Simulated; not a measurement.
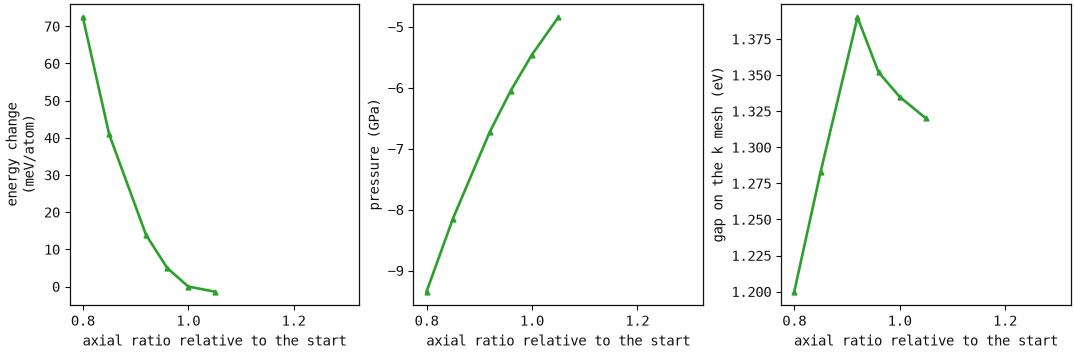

Plotted: energy change, pressure and gap on the k mesh against relative axial ratio for SnO, space group Pmn2_1 (No. 31).

Structure:
```
CELL_PARAMETERS angstrom
3.35500 0.00000 0.00000
0.00000 5.67410 0.00000
0.00000 0.00000 4.22197
ATOMIC_POSITIONS crystal
Sn 0.00000 0.23191 0.51314
Sn 0.50000 0.76809 0.01314
O 0.00000 0.89125 0.73686
O 0.50000 0.10875 0.23686
```

Method: deformation of a crystal at fixed volume, lengths along the axis scaled against those across it, fractional coordinates fixed, by plane-wave density functional theory with PAW datasets, free energies less that of the undisturbed cell, pressure positive in compression; scalar-relativistic. Level: LDA, no spin polarisation.

- wave cutoff: 420 eV
- k mesh: 10×6×8
- occupations: Gaussian
- smearing width: 0.05 eV
- k shift: (0, 0, 0) (mesh steps)
- start: as given
- path: axial
- axis direction: (0, 0, 1) (Cartesian unit vector)

The points at relative axial ratio 1.10, 1.20 and 1.30 are left out of the plot. What values does the calculation give there?

| axial ratio relative to the start | energy change (meV/atom) | pressure (GPa) | gap on the k mesh (eV) |
| --- | --- | --- | --- |
| 1.10 | 2.27 | −4.348 | 1.284 |
| 1.20 | 23.37 | −3.651 | 1.181 |
| 1.30 | 61.63 | −3.296 | 1.113 |

Caveats: reference crystal is not relaxed; the atomic fractions, and in a volume scan the shape, are frozen while scaling, which makes layered, chain and framework solids too stiff.

Timing: 9 of the runs behind this (LDA single point; inputs of 4 atoms) took 17 to 36 s of wall time each (median 19 s), on one thread of Arm Neoverse V1. Launch command: `dft run input.yaml --threads 1 --pin off --max-ram 2560MiB --backend cpu --events-out ev --progress --plain --runs-dir out`. The hosts were shared, so the times are rough. The program was a development build.
